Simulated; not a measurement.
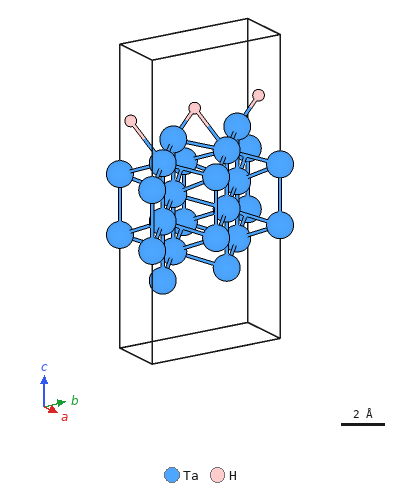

**Figure 1.** The input geometry (ball-and-stick view of the 1 × 2 repeat of the cell, with the vacuum cut short, seen slightly off an axis). An atom can appear more than once, as a periodic image.

**Run report: Ta8H, geometry relaxation (part 1 of 2)**

The run: geometry relaxation of Ta8H (slab, 9 atoms in the cell). Method and program: DFT PBE+D3(BJ), scalar-relativistic, plane waves, PAW, no spin polarisation.

The structure derives from an entry of the Crystallography Open Database. The input holds or restrains some coordinates. It belongs to a series of runs on one base structure; here: H over the place (0/6, 2/6) of the surface cell, its height relaxed.

### Output
```
Engine: dft, x86_64-unknown-linux-gnu
Pseudopotentials: kind: paw
Pseudopotential: Ta, paw, valence charge 13, recommended cutoff 420 eV (normal), Ta.paw
Pseudopotential: H, paw, valence charge 1, recommended cutoff 420 eV (normal), H.paw
Functional definition: PBE
  parameter kappa = 0.804
  parameter beta = 0.06672455060314922
  exchange = pbe_x(kappa = kappa, mu = beta*pi^2/3)
  correlation = pbe_c(beta = beta)
Crystal: 9 atoms, lattice volume = 479.183 Å³
Basis set: ecut = 420 eV, 9427 PW (Γ), exchange–correlation on 64×64×360 points (8 copies of the dense FFT grid, shifted against one another)
Bands: 63, of which v1, the nominal top of the filled ones, is band 53 counted from 1 (52 counted from 0)
Symmetry: 1 space group operations
Space group: P1 (ITA 1), of the structure as read, at distance tolerance 7.8e-5 Å
k-points: 20 of 36 (time reversal used)
Non-local potential: Ta, projectors of the file, l = 0: 3, l = 1: 2, l = 2: 2, l = 3: 1
Non-local potential: H, projectors of the file, l = 0: 2, l = 1: 1
PAW form: soft (Blöchl's): semilocal exchange-correlation on the pseudo side does not see the compensation charge
PAW one-centre angular grid: Ta, 590 points (default); XC on 64 Gauss nodes
PAW one-centre angular grid: H, 110 points (default); XC on 64 Gauss nodes
Initial density: superposition of atomic densities (neutral atoms: chi_scale 0, normalization atom), corrected by the library's trained network
Initial wavefunctions: pseudopotential atomic-orbital guess
Functional: x = pbe(κ = 0.804, μ = 0.2195149727645171), c = pbe(β = 0.06672455060314922)
SCF iter   1: F=—  HF=-79470.760991 eV  |F-HF|=—  |Δ(HF+E_count)|=         —  Δρ=4.76e-3  dr2=2.96e-1  ethr=1.77e-3  p=-0.080 e·Å  D=-3.02e-2 V/Å  ΔV_dip=0.77 eV  dr2_dipole=1.11e-3  V_vac-E_F(+/−)=4.72/3.94 eV  ⟨swp⟩=11.1  Hψ=6558  notcnv=0
efield: sawtooth ramp at fractional position 0.9606 (placed from the atoms, in the widest stretch of the axis that holds none; the zero of the levels goes with the place), width 0.0400; the density the first Hamiltonian is built on has a dipole p = -0.080 e·Å; the dipole correction subtracts the counter field D = -3.02e-2 V/Å, which shifts the + side's vacuum level by +0.77 eV against the − side's; the planar-averaged density in the ramp window peaks in size at 1.4e-5 e/Å³
preconditioner: auto → LDOS  [metal: Δε(μ)=0.030 eV  Ē_g=3.502 eV  σ=0.100 eV  W_gap=0.16  n_scr=82 (ndim 8)  ℏωp=10.9 eV  f_vac=0.602  D(μ)=11.13/eV (n_scr^D=82)  β→1.0]
SCF iter   2: F=—  HF=-79470.726600 eV  |F-HF|=—  |Δ(HF+E_count)|=   3.44e-2  Δρ=1.70e-3  dr2=2.23e-2  ethr=2.82e-4  p=-0.124 e·Å  D=-4.70e-2 V/Å  ΔV_dip=1.20 eV  dr2_dipole=8.52e-4  V_vac-E_F(+/−)=4.63/3.42 eV  ⟨swp⟩=3.0  Hψ=1985  notcnv=0  defer=33
SCF iter   3: F=—  HF=-79470.727645 eV  |F-HF|=—  |Δ(HF+E_count)|=   1.05e-3  Δρ=6.11e-4  dr2=6.63e-3  ethr=2.13e-5  p=-0.120 e·Å  D=-4.54e-2 V/Å  ΔV_dip=1.16 eV  dr2_dipole=2.41e-6  V_vac-E_F(+/−)=4.62/3.46 eV  ⟨swp⟩=2.9  Hψ=2434  notcnv=0  defer=33
SCF iter   4: F=—  HF=-79470.727432 eV  |F-HF|=—  |Δ(HF+E_count)|=   2.14e-4  Δρ=2.64e-4  dr2=1.00e-3  ethr=6.32e-6  p=-0.125 e·Å  D=-4.71e-2 V/Å  ΔV_dip=1.21 eV  dr2_dipole=4.08e-5  V_vac-E_F(+/−)=4.61/3.40 eV  ⟨swp⟩=2.4  Hψ=1809  notcnv=0  defer=25
SCF iter   5: F=—  HF=-79470.727357 eV  |F-HF|=—  |Δ(HF+E_count)|=   7.48e-5  Δρ=7.49e-5  dr2=8.76e-5  ethr=9.52e-7  p=-0.127 e·Å  D=-4.79e-2 V/Å  ΔV_dip=1.23 eV  dr2_dipole=5.31e-6  V_vac-E_F(+/−)=4.60/3.37 eV  ⟨swp⟩=2.0  Hψ=1523  notcnv=0  defer=25
iter 6 did not close the SCF: its close was put off until two iterations running show no level that it waits for move by more than its bar (scf_convergence_deferred on its scf_iter line)
SCF iter   6: F=-79470.727363 eV  HF=-79470.727366 eV  |F-HF|=3.06e-6  |Δ(HF+E_count)|=   8.80e-6  Δρ=2.86e-5  dr2=9.00e-6  ethr=9.52e-9  p=-0.128 e·Å  D=-4.83e-2 V/Å  ΔV_dip=1.24 eV  dr2_dipole=4.49e-8  V_vac-E_F(+/−)=4.60/3.36 eV  ⟨swp⟩=23.8  Hψ=13861  notcnv=0
SCF iter   7: F=-79470.727367 eV  HF=-79470.727367 eV  |F-HF|=4.18e-7  |Δ(HF+E_count)|=   9.16e-7  Δρ=8.42e-6  dr2=7.68e-7  ethr=8.57e-9  p=-0.128 e·Å  D=-4.84e-2 V/Å  ΔV_dip=1.24 eV  dr2_dipole=1.82e-11  V_vac-E_F(+/−)=4.60/3.36 eV  ⟨swp⟩=13.3  Hψ=11518  notcnv=0
SCF 1 converged in 7 iterations: F = -79470.727367 eV  dr2 = 7.68e-7
  greatest PAW one-centre occupation: 1.000 electrons in one spin orbital (limit 2), on the Ta atom at site 6 (counted from 0), in its partial waves of l = 0
relax step   1: F+E_penalty+E_count = -79470.72736695 eV  Δ(F+E_penalty+E_count) = +0.000e0 eV  max|allowed force component| = 9.463e-1 eV/Å  Δτ_max = 0.0000 Å  (7 SCF iters, dr2 threshold 1.00e-5 eV, accepted)
Initial density: handed on by an earlier stage of this run
Initial wavefunctions: those handed on with the density
iter 1 solved again at ethr=6.24e-5 eV; its pass at ethr=3.10e-3 eV (dr2=6.56e-2 eV) is discarded
SCF iter   1: F=—  HF=-79470.888677 eV  |F-HF|=—  |Δ(HF+E_count)|=         —  Δρ=3.35e-3  dr2=7.10e-2  ethr=6.24e-5  p=-0.128 e·Å  D=-4.84e-2 V/Å  ΔV_dip=1.24 eV  dr2_dipole=2.65e-5  V_vac-E_F(+/−)=4.60/3.36 eV  ⟨swp⟩=2.0  Hψ=4001  notcnv=0  defer=39
efield: sawtooth ramp at fractional position 0.9606 (handed on by an earlier solve), width 0.0400; the density the first Hamiltonian is built on has a dipole p = -0.128 e·Å; the dipole correction subtracts the counter field D = -4.84e-2 V/Å, which shifts the + side's vacuum level by +1.24 eV against the − side's; the planar-averaged density in the ramp window peaks in size at 4.9e-6 e/Å³
preconditioner: auto → LDOS  [metal: Δε(μ)=0.023 eV  Ē_g=3.502 eV  σ=0.100 eV  W_gap=0.13  n_scr=82 (ndim 8)  ℏωp=10.9 eV  f_vac=0.607  D(μ)=11.84/eV (n_scr^D=82)  β→1.0]
SCF iter   2: F=—  HF=-79470.872704 eV  |F-HF|=—  |Δ(HF+E_count)|=   1.60e-2  Δρ=9.50e-4  dr2=1.00e-2  ethr=6.24e-5  p=-0.105 e·Å  D=-3.97e-2 V/Å  ΔV_dip=1.02 eV  dr2_dipole=1.37e-3  V_vac-E_F(+/−)=4.37/3.35 eV  ⟨swp⟩=2.1  Hψ=1694  notcnv=0  defer=39
SCF iter   3: F=—  HF=-79470.873317 eV  |F-HF|=—  |Δ(HF+E_count)|=   6.13e-4  Δρ=4.57e-4  dr2=2.03e-3  ethr=9.52e-6  p=-0.103 e·Å  D=-3.89e-2 V/Å  ΔV_dip=1.00 eV  dr2_dipole=3.25e-5  V_vac-E_F(+/−)=4.35/3.36 eV  ⟨swp⟩=2.3  Hψ=2149  notcnv=0  defer=39
SCF iter   4: F=—  HF=-79470.872946 eV  |F-HF|=—  |Δ(HF+E_count)|=   3.71e-4  Δρ=1.21e-4  dr2=1.88e-4  ethr=1.93e-6  p=-0.101 e·Å  D=-3.81e-2 V/Å  ΔV_dip=0.98 eV  dr2_dipole=3.42e-6  V_vac-E_F(+/−)=4.33/3.36 eV  ⟨swp⟩=2.5  Hψ=2140  notcnv=0  defer=39
SCF iter   5: F=-79470.872916 eV  HF=-79470.872929 eV  |F-HF|=1.26e-5  |Δ(HF+E_count)|=   1.66e-5  Δρ=3.85e-5  dr2=2.37e-5  ethr=5.33e-8  p=-0.100 e·Å  D=-3.77e-2 V/Å  ΔV_dip=0.97 eV  dr2_dipole=4.07e-7  V_vac-E_F(+/−)=4.32/3.36 eV  ⟨swp⟩=24.2  Hψ=14461  notcnv=0
SCF 2 converged in 5 iterations: F = -79470.872916 eV  dr2 = 2.37e-5
relax step   2: F+E_penalty+E_count = -79470.87291639 eV  Δ(F+E_penalty+E_count) = -1.455e-1 eV  max|allowed force component| = 5.288e-1 eV/Å  Δτ_max = 0.1950 Å  (5 SCF iters, dr2 threshold 5.60e-5 eV, accepted)
SCF iter   1: F=—  HF=-79470.931237 eV  |F-HF|=—  |Δ(HF+E_count)|=         —  Δρ=2.74e-3  dr2=4.33e-2  ethr=3.36e-4  p=-0.100 e·Å  D=-3.77e-2 V/Å  ΔV_dip=0.97 eV  dr2_dipole=1.20e-4  V_vac-E_F(+/−)=4.32/3.36 eV  ⟨swp⟩=2.9  Hψ=2320  notcnv=0  defer=37
efield: sawtooth ramp at fractional position 0.9606 (handed on by an earlier solve), width 0.0400; the density the first Hamiltonian is built on has a dipole p = -0.100 e·Å; the dipole correction subtracts the counter field D = -3.77e-2 V/Å, which shifts the + side's vacuum level by +0.97 eV against the − side's; the planar-averaged density in the ramp window peaks in size at 4.5e-6 e/Å³
preconditioner: auto → LDOS  [metal: Δε(μ)=0.010 eV  Ē_g=3.516 eV  σ=0.100 eV  W_gap=0.06  n_scr=82 (ndim 8)  ℏωp=10.9 eV  f_vac=0.609  D(μ)=11.64/eV (n_scr^D=82)  β→1.0]
SCF iter   2: F=—  HF=-79470.921944 eV  |F-HF|=—  |Δ(HF+E_count)|=   9.29e-3  Δρ=7.77e-4  dr2=5.41e-3  ethr=4.13e-5  p=-0.086 e·Å  D=-3.24e-2 V/Å  ΔV_dip=0.83 eV  dr2_dipole=5.85e-5  V_vac-E_F(+/−)=4.19/3.36 eV  ⟨swp⟩=2.8  Hψ=1894  notcnv=0  defer=36
SCF iter   3: F=—  HF=-79470.922331 eV  |F-HF|=—  |Δ(HF+E_count)|=   3.87e-4  Δρ=3.91e-4  dr2=1.55e-3  ethr=5.15e-6  p=-0.086 e·Å  D=-3.24e-2 V/Å  ΔV_dip=0.83 eV  dr2_dipole=2.61e-6  V_vac-E_F(+/−)=4.19/3.35 eV  ⟨swp⟩=3.0  Hψ=2389  notcnv=0  defer=36
SCF iter   4: F=—  HF=-79470.922049 eV  |F-HF|=—  |Δ(HF+E_count)|=   2.82e-4  Δρ=1.17e-4  dr2=1.57e-4  ethr=1.48e-6  p=-0.085 e·Å  D=-3.20e-2 V/Å  ΔV_dip=0.82 eV  dr2_dipole=4.22e-6  V_vac-E_F(+/−)=4.18/3.35 eV  ⟨swp⟩=2.1  Hψ=2047  notcnv=0  defer=36
SCF iter   5: F=—  HF=-79470.922041 eV  |F-HF|=—  |Δ(HF+E_count)|=   7.69e-6  Δρ=4.02e-5  dr2=1.86e-5  ethr=1.50e-7  p=-0.084 e·Å  D=-3.18e-2 V/Å  ΔV_dip=0.81 eV  dr2_dipole=6.81e-8  V_vac-E_F(+/−)=4.17/3.36 eV  ⟨swp⟩=2.0  Hψ=1645  notcnv=0  defer=36
SCF iter   6: F=-79470.922042 eV  HF=-79470.922041 eV  |F-HF|=1.72e-7  |Δ(HF+E_count)|=   1.50e-7  Δρ=9.79e-6  dr2=8.87e-7  ethr=1.66e-8  p=-0.084 e·Å  D=-3.16e-2 V/Å  ΔV_dip=0.81 eV  dr2_dipole=1.53e-8  V_vac-E_F(+/−)=4.17/3.36 eV  ⟨swp⟩=25.0  Hψ=13408  notcnv=0
SCF 3 converged in 6 iterations: F = -79470.922042 eV  dr2 = 8.87e-7
relax step   3: F+E_penalty+E_count = -79470.92204152 eV  Δ(F+E_penalty+E_count) = -4.913e-2 eV  max|allowed force component| = 1.845e-1 eV/Å  Δτ_max = 0.1374 Å  (6 SCF iters, dr2 threshold 1.75e-5 eV, accepted)
SCF iter   1: F=—  HF=-79470.930645 eV  |F-HF|=—  |Δ(HF+E_count)|=         —  Δρ=1.40e-3  dr2=1.17e-2  ethr=9.14e-5  p=-0.084 e·Å  D=-3.16e-2 V/Å  ΔV_dip=0.81 eV  dr2_dipole=2.44e-4  V_vac-E_F(+/−)=4.17/3.36 eV  ⟨swp⟩=2.0  Hψ=2198  notcnv=0  defer=22
efield: sawtooth ramp at fractional position 0.9606 (handed on by an earlier solve), width 0.0400; the density the first Hamiltonian is built on has a dipole p = -0.084 e·Å; the dipole correction subtracts the counter field D = -3.16e-2 V/Å, which shifts the + side's vacuum level by +0.81 eV against the − side's; the planar-averaged density in the ramp window peaks in size at 4.0e-6 e/Å³
preconditioner: auto → LDOS  [metal: Δε(μ)=0.012 eV  Ē_g=3.519 eV  σ=0.100 eV  W_gap=0.07  n_scr=82 (ndim 8)  ℏωp=10.9 eV  f_vac=0.609  D(μ)=11.54/eV (n_scr^D=82)  β→1.0]
SCF iter   2: F=—  HF=-79470.928396 eV  |F-HF|=—  |Δ(HF+E_count)|=   2.25e-3  Δρ=3.90e-4  dr2=1.45e-3  ethr=1.11e-5  p=-0.078 e·Å  D=-2.96e-2 V/Å  ΔV_dip=0.76 eV  dr2_dipole=6.52e-5  V_vac-E_F(+/−)=4.12/3.36 eV  ⟨swp⟩=2.6  Hψ=1887  notcnv=0  defer=23
SCF iter   3: F=—  HF=-79470.928673 eV  |F-HF|=—  |Δ(HF+E_count)|=   2.78e-4  Δρ=1.81e-4  dr2=3.10e-4  ethr=1.38e-6  p=-0.079 e·Å  D=-2.97e-2 V/Å  ΔV_dip=0.76 eV  dr2_dipole=2.52e-11  V_vac-E_F(+/−)=4.12/3.36 eV  ⟨swp⟩=3.0  Hψ=2376  notcnv=0  defer=23
SCF iter   4: F=—  HF=-79470.928620 eV  |F-HF|=—  |Δ(HF+E_count)|=   5.32e-5  Δρ=4.42e-5  dr2=2.08e-5  ethr=2.95e-7  p=-0.078 e·Å  D=-2.95e-2 V/Å  ΔV_dip=0.76 eV  dr2_dipole=4.40e-7  V_vac-E_F(+/−)=4.11/3.36 eV  ⟨swp⟩=2.2  Hψ=2091  notcnv=0  defer=23
SCF iter   5: F=-79470.928620 eV  HF=-79470.928621 eV  |F-HF|=8.18e-7  |Δ(HF+E_count)|=   1.25e-6  Δρ=1.57e-5  dr2=2.81e-6  ethr=3.95e-9  p=-0.078 e·Å  D=-2.94e-2 V/Å  ΔV_dip=0.75 eV  dr2_dipole=4.19e-8  V_vac-E_F(+/−)=4.11/3.36 eV  ⟨swp⟩=23.4  Hψ=13206  notcnv=0
SCF 4 converged in 5 iterations: F = -79470.928620 eV  dr2 = 2.81e-6
relax step   4: F+E_penalty+E_count = -79470.92862039 eV  Δ(F+E_penalty+E_count) = -6.579e-3 eV  max|allowed force component| = 1.983e-2 eV/Å  Δτ_max = 0.0647 Å  (5 SCF iters, dr2 threshold 4.14e-6 eV, accepted)
iter 1 solved again at ethr=2.70e-9 eV; its pass at ethr=3.10e-3 eV (dr2=2.83e-6 eV) is discarded
SCF iter   1: F=—  HF=-79470.928642 eV  |F-HF|=—  |Δ(HF+E_count)|=         —  Δρ=1.57e-5  dr2=2.83e-6  ethr=2.70e-9  p=-0.078 e·Å  D=-2.94e-2 V/Å  ΔV_dip=0.75 eV  dr2_dipole=4.47e-8  V_vac-E_F(+/−)=4.11/3.36 eV  ⟨swp⟩=1.0  Hψ=3080  notcnv=0
efield: sawtooth ramp at fractional position 0.9606 (handed on by an earlier solve), width 0.0400; the density the first Hamiltonian is built on has a dipole p = -0.078 e·Å; the dipole correction subtracts the counter field D = -2.94e-2 V/Å, which shifts the + side's vacuum level by +0.75 eV against the − side's; the planar-averaged density in the ramp window peaks in size at 3.9e-6 e/Å³
preconditioner: auto → LDOS  [metal: Δε(μ)=0.012 eV  Ē_g=3.516 eV  σ=0.100 eV  W_gap=0.07  n_scr=82 (ndim 8)  ℏωp=10.9 eV  f_vac=0.609  D(μ)=11.56/eV (n_scr^D=82)  β→1.0]
SCF iter   2: F=—  HF=-79470.928622 eV  |F-HF|=—  |Δ(HF+E_count)|=   2.01e-5  Δρ=1.14e-5  dr2=1.36e-6  ethr=2.70e-9  p=-0.078 e·Å  D=-2.94e-2 V/Å  ΔV_dip=0.75 eV  dr2_dipole=1.32e-9  V_vac-E_F(+/−)=4.11/3.36 eV  ⟨swp⟩=2.0  Hψ=2049  notcnv=0
SCF iter   3: F=—  HF=-79470.928622 eV  |F-HF|=—  |Δ(HF+E_count)|=   7.13e-8  Δρ=3.79e-6  dr2=1.64e-7  ethr=1.29e-9  p=-0.078 e·Å  D=-2.94e-2 V/Å  ΔV_dip=0.75 eV  dr2_dipole=5.01e-10  V_vac-E_F(+/−)=4.11/3.36 eV  ⟨swp⟩=2.0  Hψ=2040  notcnv=0
SCF iter   4: F=-79470.928622 eV  HF=-79470.928622 eV  |F-HF|=9.94e-9  |Δ(HF+E_count)|=   9.22e-8  Δρ=1.16e-6  dr2=1.16e-8  ethr=9.52e-11  p=-0.078 e·Å  D=-2.94e-2 V/Å  ΔV_dip=0.75 eV  dr2_dipole=3.22e-10  V_vac-E_F(+/−)=4.11/3.36 eV  ⟨swp⟩=12.8  Hψ=9846  notcnv=0
SCF 5 converged in 4 iterations: F = -79470.928622 eV  dr2 = 1.16e-8
relax step   5: F+E_penalty+E_count = -79470.92862193 eV  Δ(F+E_penalty+E_count) = -1.548e-6 eV  max|allowed force component| = 1.931e-2 eV/Å  Δτ_max = 0.0000 Å  (4 SCF iters, accepted)
```

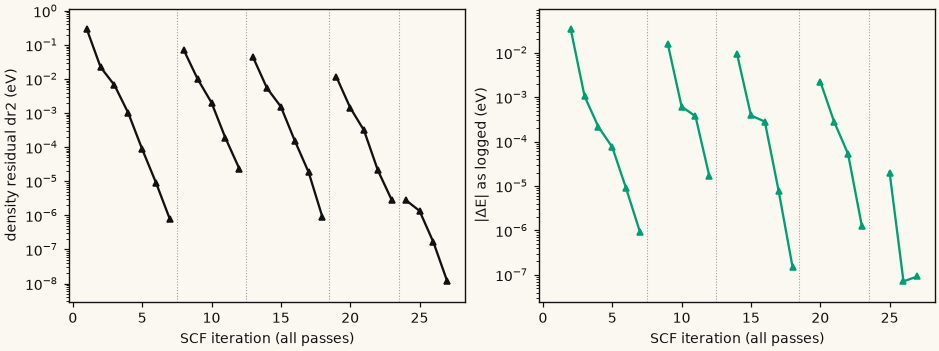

**Figure 2.** Convergence of the self-consistent field: density residual dr2 and size of the energy change against the SCF iteration. The dotted lines part the SCF passes of the relaxation: geometry steps, rejected trials and re-solves on a re-selected basis. The 5 passes take 4 to 7 iterations each, 27 in all.

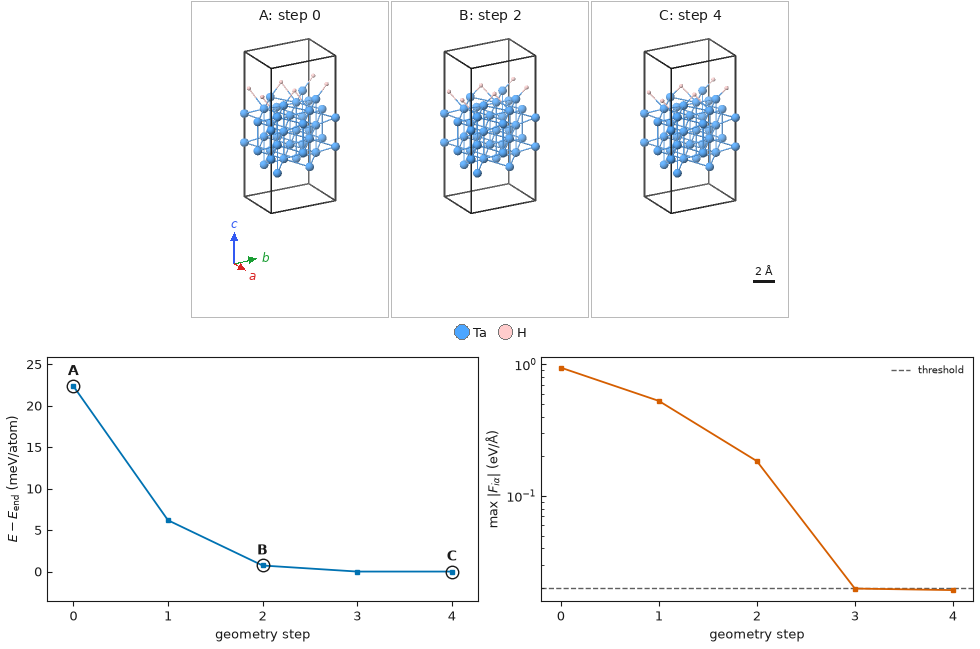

**Figure 3.** Frames of the restrained relaxation (ball-and-stick view of the 2 × 2 repeat of the cell, with the vacuum cut short, seen slightly off an axis) above the curves, on which the letters mark them (the first geometry is step 0 here and step 1 in the log).

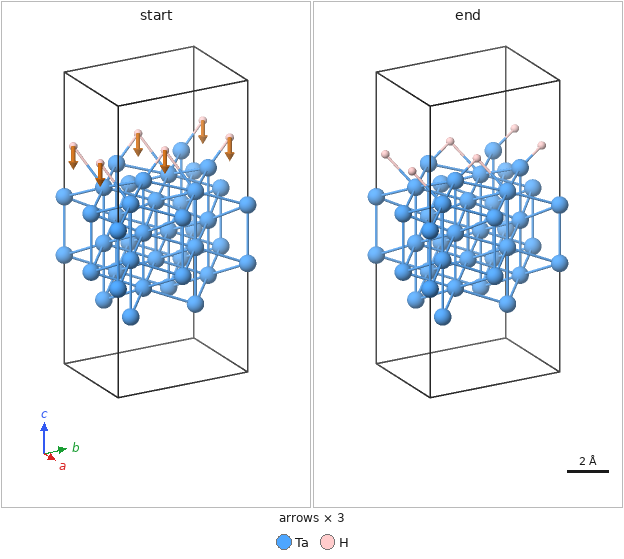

**Figure 4.** Before (left) and after (right) the restrained relaxation, at one scale (ball-and-stick view of the 2 × 2 repeat of the cell, with the vacuum cut short, seen slightly off an axis). The orange arrows give the displacements, magnified 3 times. The largest move is that of H9, 0.40 Å. Ta stays in place. The cell stays as it was. Among the contacts that change: Ta7–H9 2.517 → 2.217 Å, Ta8–H9 2.022 → 1.793 Å. Among the angles that change: Ta7–H9–Ta8 74.3° → 86.6°, Ta5–Ta8–H9 130.0° → 120.2°, Ta7–Ta8–H9 61.1° → 53.1°. Over 4 geometry steps the energy falls by 22.4 meV per atom. Largest force component left free by the constraints: 0.95 eV/Å at the start, 0.019 eV/Å at the end. (Atoms are counted from 1 in the order of the input.)

Timing: the PBE+D3(BJ) relaxation behind this (9 atoms in its input) took 2.8 min on 2 threads of Intel Xeon Platinum 8259CL (Skylake/Cascade Lake), with a peak memory of 1 GiB. Launch command: `dft run input.yaml --threads 2 --pin off --max-ram 5120MiB --backend cpu --events-out ev --progress --plain --runs-dir out`. The host was shared, so the time is rough. The program was a development build.
